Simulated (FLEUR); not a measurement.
## SnSb: 5 runs along one coordinate

System: SnSb (R-3m, 2 atoms in the cell).
Method: Kohn-Sham DFT of a periodic cell, AM05, all-electron, no spin polarisation (FLEUR MaX-R8.1 (later development tree)).

The 5 runs differ only in the geometry, by an even scaling of the cell at fixed fractional positions. The structure derives from an entry of the Crystallography Open Database.

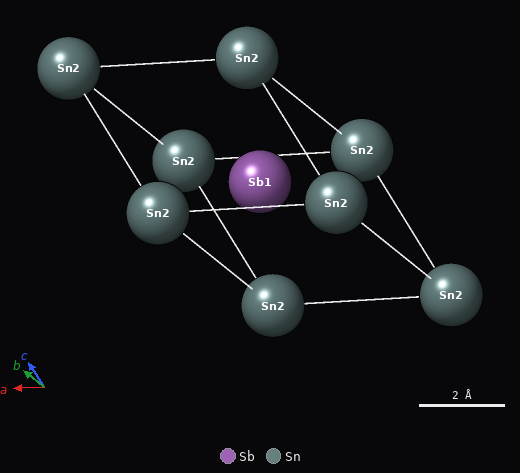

Figure 1. The structure of run 3 (spheres-only view of the reduced cell, seen at an oblique angle; atoms are numbered from 1 in the order of the input).

### Input of run 3
```
<?xml version="1.0" encoding="UTF-8" standalone="no"?>
<fleurInput fleurInputVersion="0.39">
   <comment>
      SnSb                                                                                                
   </comment>
   <calculationSetup>
      <cutoffs Kmax="4.1" Gmax="12.7" GmaxXC="12.7" numbands="0"/>
      <scfLoop itmax="60" minDistance="0.00001" maxIterBroyd="15" imix="Anderson" alpha="0.05" precondParam="0.0" spinf="2.0" sdNocoIR="T"/>
      <coreElectrons ctail="T" frcor="F" kcrel="0" coretail_lmax="0"/>
      <xcFunctional name="LibXC" relativisticCorrections="F">
         <LibXCName exchange="gga_x_am05" correlation="gga_c_am05"/>
      </xcFunctional>
      <magnetism jspins="1"/>
      <soc l_soc="F" theta="0.0" phi="0.0" spav="F"/>
      <expertModes spex="0" secvar="F"/>
      <geometryOptimization l_f="F" forcealpha="1.0" forcemix="BFGS" epsdisp="0.00001" epsforce="0.00001"/>
      <ldaU l_linMix="F" mixParam="0.05" spinf="1.0"/>
   </calculationSetup>
   <cell>
      <bzIntegration valenceElectrons="43.0" mode="hist" fermiSmearingEnergy="0.00183747">
         <kPointListSelection listName="default-1"/>
         <!-- k-points included here -->
         <xi:include xmlns:xi="http://www.w3.org/2001/XInclude" href="kpts.xml"> </xi:include>
      </bzIntegration>
      <!-- symmetry operations included here -->
      <xi:include xmlns:xi="http://www.w3.org/2001/XInclude" href="sym.xml"> </xi:include>
      <bulkLattice scale="1.0000000000">
         <bravaisMatrix>
            <row-1>    4.0693639814836287     2.3494483901933219     6.7534038146747495</row-1>
            <row-2>   -4.0693639814836287     2.3494483901933219     6.7534038146747495</row-2>
            <row-3>    0.0000000000000000    -4.6988967801976713     6.7534038146747495</row-3>
         </bravaisMatrix>
      </bulkLattice>
   </cell>
   <atomSpecies>
      <species name="Antimony (Sb)" element="Sb" atomicNumber="51">
         <mtSphere radius="2.6" gridPoints="879" logIncrement="0.015"/>
         <atomicCutoffs lmax="11" lnonsphr="8"/>
         <electronConfig flipSpins="F">
            <coreConfig>(1s1/2) (2s1/2) (2p1/2) (2p3/2) (3s1/2) (3p1/2) (3p3/2) (4s1/2) (3d3/2) (3d5/2)</coreConfig>
            <valenceConfig>(4p1/2) (4p3/2) (5s1/2) (4d3/2) (4d5/2) (5p1/2) (5p3/2)</valenceConfig>
            <stateOccupation state="(5p1/2)" spinUp="0.500000" spinDown="0.500000"/>
            <stateOccupation state="(5p3/2)" spinUp="1.000000" spinDown="1.000000"/>
         </electronConfig>
         <energyParameters s="5" p="5" d="5" f="4"/>
         <lo type="SCLO" l="1" n="4" eDeriv="0"/>
         <lo type="SCLO" l="1" n="4" eDeriv="1"/>
         <lo type="SCLO" l="2" n="4" eDeriv="0"/>
         <lo type="SCLO" l="2" n="4" eDeriv="1"/>
         <lo type="SCLO" l="0" n="5" eDeriv="2"/>
         <lo type="SCLO" l="3" n="4" eDeriv="2"/>
      </species>
      <species name="Tin (Sn)" element="Sn" atomicNumber="50">
         <mtSphere radius="2.6" gridPoints="879" logIncrement="0.015"/>
         <atomicCutoffs lmax="11" lnonsphr="8"/>
         <electronConfig flipSpins="F">
            <coreConfig>(1s1/2) (2s1/2) (2p1/2) (2p3/2) (3s1/2) (3p1/2) (3p3/2) (3d3/2) (3d5/2)</coreConfig>
            <valenceConfig>(4s1/2) (4p1/2) (4p3/2) (5s1/2) (4d3/2) (4d5/2) (5p1/2) (5p3/2)</valenceConfig>
            <stateOccupation state="(5p1/2)" spinUp="0.333333" spinDown="0.333333"/>
            <stateOccupation state="(5p3/2)" spinUp="0.666667" spinDown="0.666667"/>
         </electronConfig>
         <energyParameters s="5" p="5" d="4" f="4"/>
         <lo type="SCLO" l="0" n="4" eDeriv="0"/>
         <lo type="SCLO" l="1" n="4" eDeriv="0"/>
         <lo type="SCLO" l="1" n="4" eDeriv="1"/>
         <lo type="SCLO" l="2" n="4" eDeriv="2"/>
         <lo type="SCLO" l="3" n="4" eDeriv="2"/>
      </species>
   </atomSpecies>
   <atomGroups>
      <atomGroup species="Antimony (Sb)">
         <relPos label="                   1">1.000/2.000 1.000/2.000 1.000/2.000</relPos>
         <force calculate="T" relaxXYZ="TTT"/>
      </atomGroup>
      <atomGroup species="Tin (Sn)">
         <relPos label="                   2">.0000000000 .0000000000 .0000000000</relPos>
         <force calculate="T" relaxXYZ="TTT"/>
      </atomGroup>
   </atomGroups>
   <output dos="F" band="F" slice="F">
      <checks vchk="F" cdinf="F"/>
      <bandDOS minEnergy="-.5*Htr" maxEnergy="0.5*Htr" sigma="0.015" storeEVData="T"/>
      <vacuumDOS vacdos="F" integ="F" star="F" nstars="0" locx1="0.0" locy1="0.0" locx2="0.0" locy2="0.0" nstm="0" tworkf="0.0"/>
      <unfoldingBand unfoldBand="F" supercellX="1" supercellY="1" supercellZ="1"/>
      <plotting iplot="0" polar="F">
         <plot TwoD="T" vec1="  1.0  0.0  0.0" vec2="  0.0  1.0  0.0" vec3="  0.0  0.0  1.0" zero="  0.0  0.0  0.0" file="plot"/>
      </plotting>
      <chargeDensitySlicing numkpt="0" minEigenval="0.0" maxEigenval="0.0" nnne="0" pallst="F"/>
      <specialOutput eonly="F"/>
      <moessbauerParams electricFieldGradient="T" isomerShift="T" coreHyperfine="T" valenceHyperfine="T"/>
      <magneticCircularDichroism mcd="F" energyLo="-10.0" energyUp="0.0"/>
   </output>
  <!-- We include the file relax.xml here to enable relaxations (see documentation) -->
  <xi:include xmlns:xi="http://www.w3.org/2001/XInclude" href="relax.xml"> <xi:fallback/> </xi:include>
</fleurInput>
```

Command:
```bash
inpgen -f crystal.txt -profile fastHighL; fleur_MPI
```

Run 4 has the same physical settings and fractional positions; its lattice vectors (Å) are:
```
   2.181752    1.259635    3.620776
  -2.181752    1.259635    3.620776
   0.000000   -2.519271    3.620776
```

### Results, with one run withheld

| run | volume per atom (Å³) | free energy per atom, from the lowest run given (meV) |
| --- | --- | --- |
| 1 | 26.982 | 8.99 |
| 2 | 27.556 | 1.40 |
| 3 | 28.704 | 0.00 |
| 4 | 29.852 | ? |
| 5 | 30.426 | 24.66 |

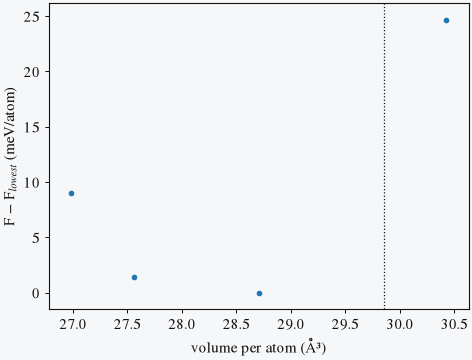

Figure 2. Free energy per atom of the runs given; the dotted line marks run 4.

Estimate the energy of run 4 from the others.

A quadratic polynomial in V^(−2/3) (the Birch–Murnaghan form), fitted to the 4 runs given, misses them by at most 0.11 meV per atom. With x = V^(−2/3) − 0.10751 Å⁻², it reads F = −1.2873 − 654.38 x + 9.4585e+05 x² (meV per atom). At run 4 it gives 13.28 meV per atom, and the run itself gives 13.63. The fit has its minimum at 28.232 Å³ per atom, where V d²F/dV² gives 55.5 GPa. Cell shape and fractional positions are held, so this is the stiffness under even scaling; the relaxed bulk modulus wasn't computed.

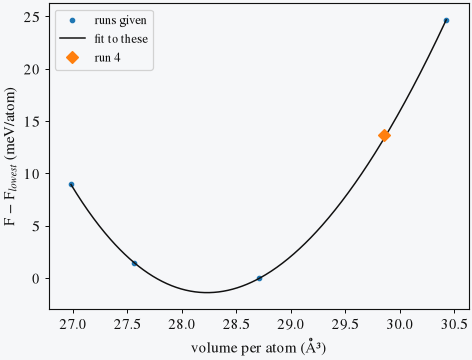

Figure 3. The fit and the withheld run.

### Output (run 4)
```
Welcome to FLEUR        (www.flapw.de)
      MaX-Release 8.1          (www.max-centre.eu)
 func_ids         135         120         135         120
The functional 'Armiento & Mattsson 05' is an exchange functional, it belongs to the 'GGA' family and is defined in the reference(s):
[1] R. Armiento and A. E. Mattsson.,  Phys. Rev. B 72, 085108 (2005)
[2] A. E. Mattsson, R. Armiento, J. Paier, G. Kresse, J. M. Wills, and T. R. Mattsson.,  J. Chem. Phys. 128, 084714 (2008)
The functional 'Armiento & Mattsson 05' is a correlation functional, it belongs to the 'GGA' family and is defined in the reference(s):
[1] R. Armiento and A. E. Mattsson.,  Phys. Rev. B 72, 085108 (2005)
[2] A. E. Mattsson, R. Armiento, J. Paier, G. Kresse, J. M. Wills, and T. R. Mattsson.,  J. Chem. Phys. 128, 084714 (2008)
 Using same functional for VXC and EXC

 ========== k-point set info ==========
 Selected k-point list: default-1
 k-point list type: mesh
 8 x 8 x 8
 Number of k points: 65

 ------------Calculation Setup---------------------------
 Number of MPI-tasks      :            1
 Number of PE/node        :            1
 Number of OMP-threads    :            1
 Most efficient MPI parallelization for:
           1           5          13          65
 Additional eigenvalue parallelization possible
 Number of basis functions:          567
 Approximate size of matrices (H+S) per k-point:         0.005 GB
 --------------------------------------------------------

 Iteration:     1   Distance:       5.27960794 me/bohr^3

 Iteration:     2   Distance:       4.95983633 me/bohr^3

 Iteration:     3   Distance:       1.75282825 me/bohr^3

 Iteration:     4   Distance:       0.42988434 me/bohr^3

 Iteration:     5   Distance:       0.36550007 me/bohr^3

 Iteration:     6   Distance:       0.07836088 me/bohr^3

 Iteration:     7   Distance:       0.01506946 me/bohr^3

 Iteration:     8   Distance:       0.01328433 me/bohr^3

 Iteration:     9   Distance:       0.00227702 me/bohr^3

 Iteration:    10   Distance:       0.00205929 me/bohr^3

 Iteration:    11   Distance:       0.00033299 me/bohr^3

 Iteration:    12   Distance:       0.00020795 me/bohr^3

 Iteration:    13   Distance:       0.00005553 me/bohr^3

 Iteration:    14   Distance:       0.00001054 me/bohr^3

 Iteration:    15   Distance:       0.00000903 me/bohr^3

 ********************************************************************
 Run finished successfully
 Stop message:
   all done
 ********************************************************************
```

Time and hardware: 5 timed runs behind this (AM05 equation of state; inputs of 2 atoms) took 70 to 89 s of wall time each (median 83 s), on one thread of Intel Xeon 6975P-C (Granite Rapids). The hosts were shared with other jobs.
